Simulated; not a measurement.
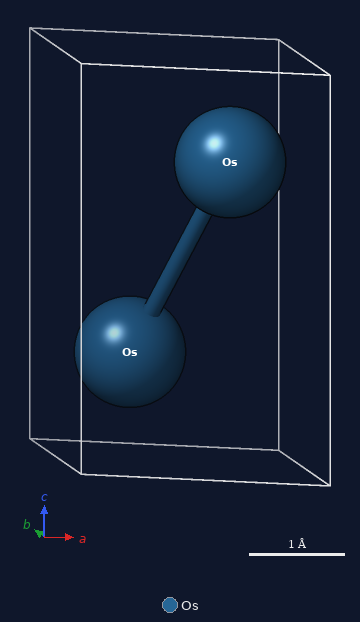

*The structure as given in the input (ball-and-stick view of the cell of the calculation, seen slightly off an axis). An atom can appear more than once, as a periodic image.*

Near neighbours in the periodic cell (some may lie outside the picture): Os has 12 Os at 2.70 to 2.76 Å.

**Os: geometry relaxation**

Os (P6₃/mmc, 2 atoms in the cell), computed with DFT r2SCAN, scalar-relativistic, plane waves, PAW, no spin polarisation.

The structure derives from an entry of the Crystallography Open Database. It belongs to a series of runs on one base structure; here: volume × 1.03, shape and atoms relaxed.

What the program printed
```
Engine: dft, aarch64-unknown-linux-gnu
Pseudopotentials: kind: paw
Pseudopotential: Os, paw, valence charge 16, recommended cutoff 500 eV (meta_gga), Os.paw
Functional definition: r2SCAN
  parameter k0 = 0.174
  parameter k1 = 0.065
  parameter a1 = 4.9479
  exchange = r2scan_x(k0 = k0, k1 = k1, a1 = a1)
  correlation = r2scan_c
Crystal: 2 atoms, lattice volume = 28.869 Å³
Basis set: ecut = 500 eV, 723 PW (Γ), exchange–correlation on 96×96×128 points (64 copies of the dense FFT grid, shifted against one another)
Bands: 20, of which v1, the nominal top of the filled ones, is band 16 counted from 1 (15 counted from 0)
Symmetry: 24 space group operations
Space group: P63/mmc (ITA 194), of the structure as read, at distance tolerance 3.1e-5 Å
k-points: 222 of 3240
Non-local potential: Os, projectors of the file, l = 0: 3, l = 1: 2, l = 2: 2, l = 3: 1
PAW form: soft (Blöchl's): semilocal exchange-correlation on the pseudo side does not see the compensation charge
PAW frozen core: Os, regenerated for the run's functional (the file was generated under x = pbe(κ = 0.804, μ = 0.2195149727645171), c = pbe(β = 0.06672455060314922))
PAW one-centre angular grid: Os, 590 points (default); XC on 160 Gauss nodes
Initial density: superposition of atomic densities (neutral atoms: chi_scale 0, normalization atom), corrected by the library's trained network
Initial wavefunctions: pseudopotential atomic-orbital guess
Functional: x = r2scan, c = r2scan; τ floored in thin density (d = 2e-4 eV/Å³)
SCF iter   1: F=—  HF=-22795.176597 eV  |F-HF|=—  |Δ(HF+E_count)|=         —  Δρ=1.03e-2  dr2=5.76e-3  dr2_τ=3.38e-2  ethr=1.77e-3  ⟨swp⟩=4.5  Hψ=17512  notcnv=0
preconditioner: auto → none  [metal: Δε(μ)=0.019 eV  Ē_g=6.874 eV  σ=0.100 eV  W_gap=0.11  n_scr=8 (ndim 8)  ℏωp=27.6 eV  f_vac=0.000  D(μ)=1.55/eV (n_scr^D=22)  sad-step TF]
SCF iter   2: F=—  HF=-22795.224612 eV  |F-HF|=—  |Δ(HF+E_count)|=   4.80e-2  Δρ=6.37e-3  dr2=2.45e-3  dr2_τ=5.96e-4  ethr=1.80e-5  ⟨swp⟩=2.0  Hψ=8094  notcnv=0  defer=11
SCF iter   3: F=—  HF=-22795.231422 eV  |F-HF|=—  |Δ(HF+E_count)|=   6.81e-3  Δρ=8.78e-4  dr2=1.90e-4  dr2_τ=2.41e-5  ethr=7.65e-6  ⟨swp⟩=2.9  Hψ=7725  notcnv=0  defer=14
SCF iter   4: F=—  HF=-22795.231563 eV  |F-HF|=—  |Δ(HF+E_count)|=   1.42e-4  Δρ=4.28e-4  dr2=3.14e-5  dr2_τ=4.00e-6  ethr=5.92e-7  ⟨swp⟩=2.0  Hψ=6187  notcnv=0  defer=14
SCF iter   5: F=—  HF=-22795.231637 eV  |F-HF|=—  |Δ(HF+E_count)|=   7.36e-5  Δρ=1.99e-4  dr2=8.30e-6  dr2_τ=9.45e-7  ethr=9.81e-8  ⟨swp⟩=2.0  Hψ=6174  notcnv=0  defer=14
SCF iter   6: F=-22795.231655 eV  HF=-22795.231655 eV  |F-HF|=1.77e-7  |Δ(HF+E_count)|=   1.78e-5  Δρ=2.27e-5  dr2=8.84e-8  dr2_τ=5.42e-9  ethr=3.13e-10  ⟨swp⟩=5.4  Hψ=22430  notcnv=0
SCF 1 converged in 6 iterations: F = -22795.231655 eV  dr2 = 8.84e-8
  greatest PAW one-centre occupation: 1.000 electrons in one spin orbital (limit 2), on the Os atom at site 1 (counted from 0), in its partial waves of l = 0
relax step   1: F+E_penalty+E_count = -22795.23165502 eV  Δ(F+E_penalty+E_count) = +0.000e0 eV  max|allowed force component| = 6.476e-17 eV/Å  Δτ_max = 0.0000 Å  P = -11.816 GPa  Ω = 28.869 Å³  fix = [volume]  reactions: volume -11.816 GPa  (6 SCF iters, dr2 threshold 1.00e-7 eV, accepted)
Initial density: handed on by an earlier stage of this run
Initial wavefunctions: those handed on with the density
iter 1 solved again at ethr=7.80e-8 eV; its pass at ethr=3.10e-3 eV (dr2=2.50e-5 eV) is discarded
SCF iter   1: F=—  HF=-22795.231143 eV  |F-HF|=—  |Δ(HF+E_count)|=         —  Δρ=4.12e-4  dr2=4.70e-5  dr2_τ=7.02e-4  ethr=7.80e-8  ⟨swp⟩=3.0  Hψ=24440  notcnv=0
eigensolver tolerance schedule calibrated: the retry pair's looser diagonalisation under-reported the residual by θ = 0.47 (0.10/decade); ethr = c·dr2/N_el runs at the constant in force after the calibration composes with the one it found (an armed cap, an earlier calibration), c = 9.6e-2
preconditioner: auto → none  [metal: Δε(μ)=0.009 eV  Ē_g=6.868 eV  σ=0.100 eV  W_gap=0.05  n_scr=8 (ndim 8)  ℏωp=27.6 eV  f_vac=0.000  D(μ)=1.59/eV (n_scr^D=22)]
SCF iter   2: F=—  HF=-22795.231566 eV  |F-HF|=—  |Δ(HF+E_count)|=   4.23e-4  Δρ=1.60e-4  dr2=2.70e-6  dr2_τ=1.65e-6  ethr=7.80e-8  ⟨swp⟩=2.1  Hψ=7691  notcnv=0
SCF iter   3: F=—  HF=-22795.231567 eV  |F-HF|=—  |Δ(HF+E_count)|=   1.01e-6  Δρ=7.97e-5  dr2=6.19e-7  dr2_τ=4.08e-8  ethr=6.00e-10  ⟨swp⟩=5.3  Hψ=17899  notcnv=0
SCF iter   4: F=-22795.231567 eV  HF=-22795.231567 eV  |F-HF|=3.32e-9  |Δ(HF+E_count)|=   5.18e-7  Δρ=6.68e-6  dr2=8.58e-9  dr2_τ=1.23e-9  ethr=6.00e-10  ⟨swp⟩=5.2  Hψ=17698  notcnv=0
SCF 2 converged in 4 iterations: F = -22795.231567 eV  dr2 = 8.58e-9
relax step   2: F+E_penalty+E_count = -22795.23156744 eV  Δ(F+E_penalty+E_count) = +8.759e-5 eV  max|allowed force component| = 9.714e-17 eV/Å  Δτ_max = 0.0000 Å  P = -11.733 GPa  Ω = 28.869 Å³  energy of the carried Pulay correction = -4.449e-7 eV  fix = [volume]  (4 SCF iters, dr2 threshold 2.00e-7 eV, rejected (line search))
iter 1 solved again at ethr=2.68e-8 eV; its pass at ethr=3.10e-3 eV (dr2=8.57e-6 eV) is discarded
SCF iter   1: F=—  HF=-22795.231600 eV  |F-HF|=—  |Δ(HF+E_count)|=         —  Δρ=2.36e-4  dr2=1.55e-5  dr2_τ=2.40e-4  ethr=2.68e-8  ⟨swp⟩=3.0  Hψ=24150  notcnv=0
preconditioner: auto → none  [metal: Δε(μ)=0.012 eV  Ē_g=6.869 eV  σ=0.100 eV  W_gap=0.07  n_scr=8 (ndim 8)  ℏωp=27.6 eV  f_vac=0.000  D(μ)=1.55/eV (n_scr^D=22)]
SCF iter   2: F=—  HF=-22795.231746 eV  |F-HF|=—  |Δ(HF+E_count)|=   1.47e-4  Δρ=9.65e-5  dr2=9.79e-7  dr2_τ=5.58e-7  ethr=2.68e-8  ⟨swp⟩=2.1  Hψ=7723  notcnv=0
SCF iter   3: F=—  HF=-22795.231740 eV  |F-HF|=—  |Δ(HF+E_count)|=   6.70e-6  Δρ=4.84e-5  dr2=2.25e-7  dr2_τ=1.33e-8  ethr=3.06e-9  ⟨swp⟩=1.3  Hψ=5408  notcnv=0
SCF iter   4: F=—  HF=-22795.231740 eV  |F-HF|=—  |Δ(HF+E_count)|=   1.73e-7  Δρ=4.32e-6  dr2=3.47e-9  dr2_τ=4.81e-10  ethr=7.04e-10  ⟨swp⟩=2.6  Hψ=7668  notcnv=0
SCF iter   5: F=—  HF=-22795.231740 eV  |F-HF|=—  |Δ(HF+E_count)|=  7.64e-10  Δρ=1.10e-6  dr2=3.21e-10  dr2_τ=9.11e-11  ethr=1.08e-11  ⟨swp⟩=2.5  Hψ=7791  notcnv=0
SCF iter   6: F=-22795.231740 eV  HF=-22795.231740 eV  |F-HF|=1.09e-11  |Δ(HF+E_count)|=  8.00e-11  Δρ=4.06e-7  dr2=3.61e-11  dr2_τ=1.57e-12  ethr=1.00e-12  ⟨swp⟩=4.1  Hψ=14338  notcnv=0
SCF 3 converged in 6 iterations: F = -22795.231740 eV  dr2 = 3.61e-11
relax step   3: F+E_penalty+E_count = -22795.23173991 eV  Δ(F+E_penalty+E_count) = -8.489e-5 eV  max|allowed force component| = 1.527e-16 eV/Å  Δτ_max = 0.0000 Å  P = -11.783 GPa  Ω = 28.869 Å³  energy of the carried Pulay correction = -1.844e-7 eV  fix = [volume]  reactions: volume -11.783 GPa  (6 SCF iters, accepted)
Initial wavefunctions: pseudopotential atomic-orbital guess (no wavefunctions were taken with the density)
iter 1 solved again at ethr=1.70e-8 eV; its pass at ethr=3.10e-3 eV (dr2=5.44e-6 eV) is discarded
SCF iter   1: F=—  HF=-22795.231720 eV  |F-HF|=—  |Δ(HF+E_count)|=         —  Δρ=1.54e-4  dr2=1.30e-7  dr2_τ=8.97e-9  ethr=1.70e-8  ⟨swp⟩=3.8  Hψ=31552  notcnv=0
preconditioner: auto → none  [metal: Δε(μ)=0.011 eV  Ē_g=6.869 eV  σ=0.100 eV  W_gap=0.06  n_scr=8 (ndim 8)  ℏωp=27.6 eV  f_vac=0.000  D(μ)=1.55/eV (n_scr^D=22)]
SCF iter   2: F=—  HF=-22795.231736 eV  |F-HF|=—  |Δ(HF+E_count)|=   1.61e-5  Δρ=7.69e-5  dr2=3.10e-8  dr2_τ=4.85e-7  ethr=4.08e-10  ⟨swp⟩=2.0  Hψ=6191  notcnv=0
SCF iter   3: F=—  HF=-22795.231745 eV  |F-HF|=—  |Δ(HF+E_count)|=   8.40e-6  Δρ=9.92e-6  dr2=1.54e-9  dr2_τ=8.65e-9  ethr=9.69e-11  ⟨swp⟩=2.0  Hψ=7429  notcnv=0
SCF iter   4: F=—  HF=-22795.231745 eV  |F-HF|=—  |Δ(HF+E_count)|=   1.33e-7  Δρ=1.31e-6  dr2=1.44e-10  dr2_τ=6.09e-11  ethr=4.80e-12  ⟨swp⟩=2.9  Hψ=7985  notcnv=0
SCF iter   5: F=-22795.231745 eV  HF=-22795.231745 eV  |F-HF|=0.00e0  |Δ(HF+E_count)|=  9.31e-10  Δρ=2.16e-7  dr2=4.59e-12  dr2_τ=1.13e-12  ethr=1.00e-12  ⟨swp⟩=4.1  Hψ=14337  notcnv=0
SCF 4 converged in 5 iterations: F = -22795.231745 eV  dr2 = 4.59e-12
relax step   4: F+E_penalty+E_count = -22795.23174479 eV  Δ(F+E_penalty+E_count) = -4.885e-6 eV  max|allowed force component| = 1.480e-16 eV/Å  Δτ_max = 0.0000 Å  P = -11.783 GPa  Ω = 28.869 Å³  fix = [volume]  reactions: volume -11.783 GPa  stress off target by 2.64e-3 GPa on what of the cell is left free  SCF on the basis re-selected at this cell (its energy is not comparable with the rows above)  (5 SCF iters)
```

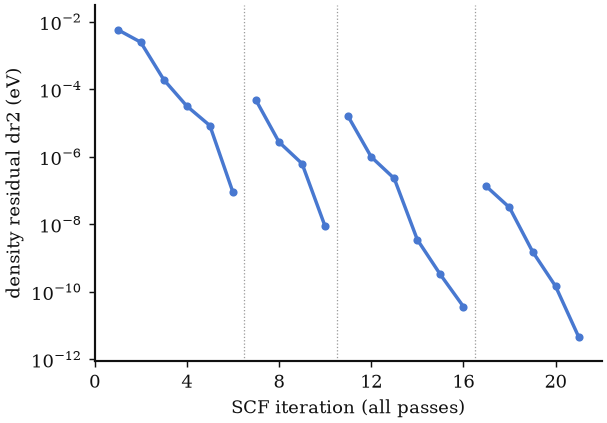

*Convergence of the self-consistent field: density residual dr2 against the SCF iteration. The dotted lines part the SCF passes of the relaxation: geometry steps, rejected trials and re-solves on a re-selected basis.*

The passes take 6, 4, 6 and 5 iterations.

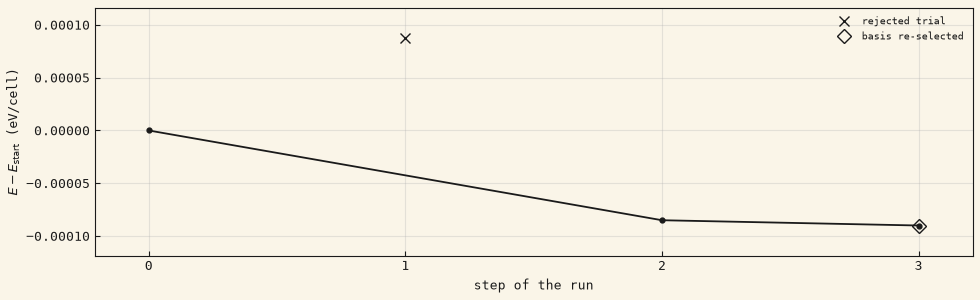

*Progress of the relaxation, step by step (the first geometry is step 0 here and step 1 in the log).*

The atoms keep their places relative to the cell (all moves are under 0.005 Å). The space group stays P6_3/mmc (No. 194). The energy falls by 0.1 meV per cell of the calculation in 2 geometry steps. All forces vanish by symmetry, so only the cell relaxes. Pressure: −11.82 GPa at the start and −11.78 GPa at the end. The line search rejected the trial step at point 1 (counted from 0) and went back. A last SCF at the same geometry on a re-selected plane-wave basis shifts the energy by next to nothing (0.0 meV per cell of the calculation). (Atoms are counted from 1 in the order of the input.)

```
basis re-selected at this cell: Δ(F+E_penalty+E_count) = -4.885e-6 eV, ΔP = +0.000 GPa vs the last step (what re-selecting the basis moved, of the pressure what is left beyond the Pulay correction that the steps carried, after the strain that the cell walked since its last selection, with what the two solves' SCF thresholds leave and, on support functions, any second-order correction that the steps lacked; it is no measure of the basis error at this ecutwfc). This SCF's stress stands 2.64e-3 GPa from its target on what of the cell is left free (relax.cell.stress_tol is 1.00e-1 GPa) and its largest allowed force component is 1.48e-16 eV/Å (relax.f_tol is 1.00e-2 eV/Å): within both
SCF converged after 5 iterations
Free energy (F): -22795.231745 eV
Harris-Foulkes:  -22795.231745 eV  (|F-HF|=0.00e0)
Internal energy: -22795.223994 eV  (E = F + TS)
E sigma→0 (E₀):  -22795.227869 eV
Entropy (-TS):   -0.007751 eV (-3.875 meV/atom)
Fermi energy:    24.854780 eV
--- Per-component energies (eV) ---
  E_band       = -191.677121
  E_kinetic    = 1123.246966
  E_local      = -1631.220751  (includes V_loc(G=0)·N_el)
  E_nonlocal   = -3.353752
  E_hartree    = 671.402606
  E_xc         = -504.990187
  E_vxc        = -627.012151  (∫ρ·V_xc dr)
  E_paw        = -18077.630898  (= ΣΔE_a)
  E_vpaw       = -432.781162  (= ΣTr[D̂ρ^β])
  E_aug_tail   = -0.000293  (compensation charges beyond the density's cutoff)
  E_vtau       = 36.638769  (kinetic-family band-sum trace: ∫τ·v_τ [+ j·A + Jᵃ·Aᵃ] dr)
  E_ewald      = -4371.907659
  E_core_change = -0.770026  (= ΣΔE_core)
  E_smearing   = -0.007751  (= −TS)
  E_closure    = 0.000000  (closes the sum)
  Σ components = -22795.231745   (vs F -22795.231745, Δ=0.00e0)
--- Forces (eV/Å), atoms counted from 1 ---
  atom   1  Os     0.00000000     0.00000000    -0.00000000
  atom   2  Os    -0.00000000    -0.00000000     0.00000000
  max |Σ_I F_I| component: 9.25e-17 eV/Å
--- Stress (GPa, compression-positive) ---
      -11.784087       0.000000      -0.000000
        0.000000     -11.784087       0.000000
       -0.000000       0.000000     -11.780133
  P = ⅓ Tr σ = -11.7828 GPa (-117.828 kbar)
--- Band table (eV; the first three rows and the last of 222) ---
  k-point 0: bands = ["-63.7625", "-63.6471", "-23.1084", "-22.2067", "-22.2067", "-22.0324", "-22.0324", "-21.9738", "13.6944", "17.0120", "21.8243", "21.8243", "22.1017", "22.6534", "22.6534", "23.2670", "23.2670", "24.8451", "26.5355", "26.5355"]
  k-point 1: bands = ["-63.7597", "-63.6499", "-23.0822", "-22.2025", "-22.2025", "-22.0367", "-22.0367", "-22.0032", "13.8221", "17.0270", "21.7395", "21.7395", "22.0273", "22.5703", "22.5703", "23.4636", "23.4636", "24.4251", "26.5516", "26.5516"]
  k-point 2: bands = ["-63.7516", "-63.6582", "-23.0056", "-22.1902", "-22.1902", "-22.0882", "-22.0491", "-22.0491", "14.1940", "17.0475", "21.5914", "21.5914", "21.8247", "22.3553", "22.3553", "23.4508", "23.9366", "23.9366", "26.5555", "26.5555"]
  k-point 221: bands = ["-63.6413", "-63.6413", "-22.8777", "-22.8777", "-22.6177", "-22.6177", "-22.1750", "-22.1750", "18.9860", "18.9860", "19.8940", "19.8940", "21.3647", "21.3647", "23.4910", "23.4910", "26.4841", "26.4841", "33.2205", "33.2205"]
--- Relaxed structure (3 steps of the walk, 2 accepted, 1 SCFs on fresh bases) ---
  F+E_penalty+E_count = -22795.23174479 eV   max|allowed force component| = 1.480e-16 eV/Å   (the final SCF, on the basis selected at the relaxed cell)
  cell:  # Å, volume = 28.8686 Å³
    - [2.7649301805026387, 0.0, 0.0]
    - [-1.3824650902513194, 2.394499776005579, 0.0]
    - [0.0, 0.0, 4.360405336542173]
  atoms:
    - { symbol: Os, position: [0.33333333333333326, 0.6666666666666665, 0.25] }
    - { symbol: Os, position: [0.6666666666666665, 0.33333333333333326, 0.75] }
```

Trajectory as extended XYZ (Å, eV, eV/Å), 4 frames, from step=1 to step=4
```
2
Lattice="2.7634 0.0000 0.0000 -1.3817 2.3932 0.0000 0.0000 0.0000 4.3652" Properties=species:S:1:pos:R:3:forces:R:3 step=1 energy=-22795.23165 pressure_GPa=-11.82
Os    0.0000    1.5955    1.0913    0.0000   0.0000   0.0000
Os    1.3817    0.7977    3.2739    0.0000   0.0000   0.0000
2
Lattice="2.7671 0.0000 0.0000 -1.3835 2.3964 0.0000 0.0000 0.0000 4.3536" Properties=species:S:1:pos:R:3:forces:R:3 step=2 energy=-22795.23157 pressure_GPa=-11.73 accepted=F
Os    0.0000    1.5976    1.0884    0.0000   0.0000   0.0000
Os    1.3835    0.7988    3.2652    0.0000   0.0000   0.0000
2
Lattice="2.7649 0.0000 0.0000 -1.3825 2.3945 0.0000 0.0000 0.0000 4.3604" Properties=species:S:1:pos:R:3:forces:R:3 step=3 energy=-22795.23174 pressure_GPa=-11.78
Os    0.0000    1.5963    1.0901    0.0000   0.0000   0.0000
Os    1.3825    0.7982    3.2703    0.0000   0.0000   0.0000
2
Lattice="2.7649 0.0000 0.0000 -1.3825 2.3945 0.0000 0.0000 0.0000 4.3604" Properties=species:S:1:pos:R:3:forces:R:3 step=4 energy=-22795.23175 pressure_GPa=-11.78
Os    0.0000    1.5963    1.0901    0.0000   0.0000   0.0000
Os    1.3825    0.7982    3.2703    0.0000   0.0000   0.0000
```

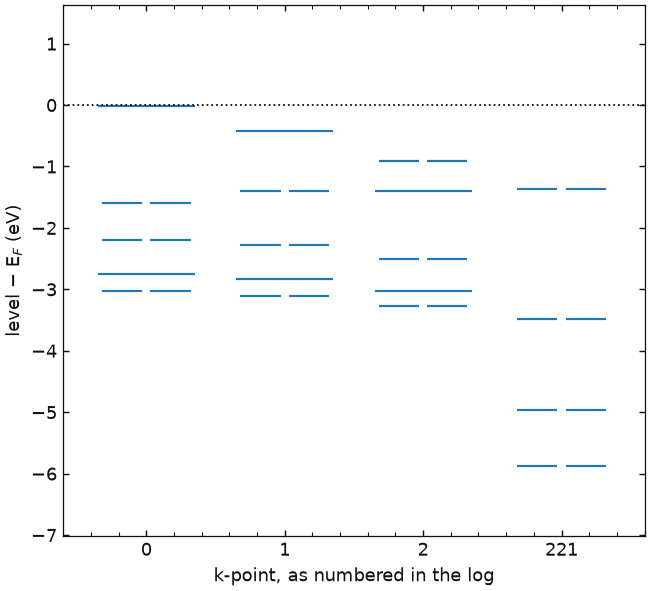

*Kohn–Sham levels near the Fermi level (dotted) at the few k-points that the log prints; levels within 0.02 eV of each other stand side by side.*

The system is metallic on the full mesh.

This output came from the following input.

Input file
```yaml
crystal:
  lattice:
    - [2.7634025836, 0.0, 0.0]
    - [-1.3817012918, 2.3931768383, 0.0]
    - [0.0, 0.0, 4.3652274951]
  atoms:
    - { symbol: Os, position: [0.3333333333, 0.6666666667, 0.25] }
    - { symbol: Os, position: [0.6666666667, 0.3333333333, 0.75] }
basis:
  ecutwfc: 500
kpoints:
  mp_grid: { grid: [18, 18, 10] }
hamiltonian:
  xc: r2scan
scf:
  occupations: { method: gaussian, width: 0.1 }
output:
  forces: true
  stress: true
  eigenvalues: true
relax:
  adjacent_minimum: "off"
  f_tol: 0.01
  max_steps: 30
  cell: { stress_tol: 0.1, fix: [volume] }
```

Command:
```bash
dft run input.yaml --threads 1 --pin off --max-ram 2560MiB --backend cpu --events-out ev --progress --plain --runs-dir out
```

Summary

- outcome: converged
- space group (tolerance 0.01 Å): P6₃/mmc (194)
- electrons treated: 32
- free energy: −22795.2317 eV
- Fermi energy: 24.855 eV
- gap on the k-point mesh: none (metallic)
- pressure: −11.78 GPa
- final volume: 28.87 Å³
- largest force (length of the vector) at the end: under 0.001 eV/Å
- final cell: a = 2.765 Å, b = 2.765 Å, c = 4.360 Å, α = 90.00°, β = 90.00°, γ = 120.00°
- hardware: 1 thread of Arm Neoverse V2, 24 GiB of memory available, shared host
- wall time: 45 s
- peak memory: 0.49 GiB

Remarks

Spin–orbit coupling is left out, which matters for Os. The cell is under a tension of 11.8 GPa at this level, so it is not at its volume of zero pressure.
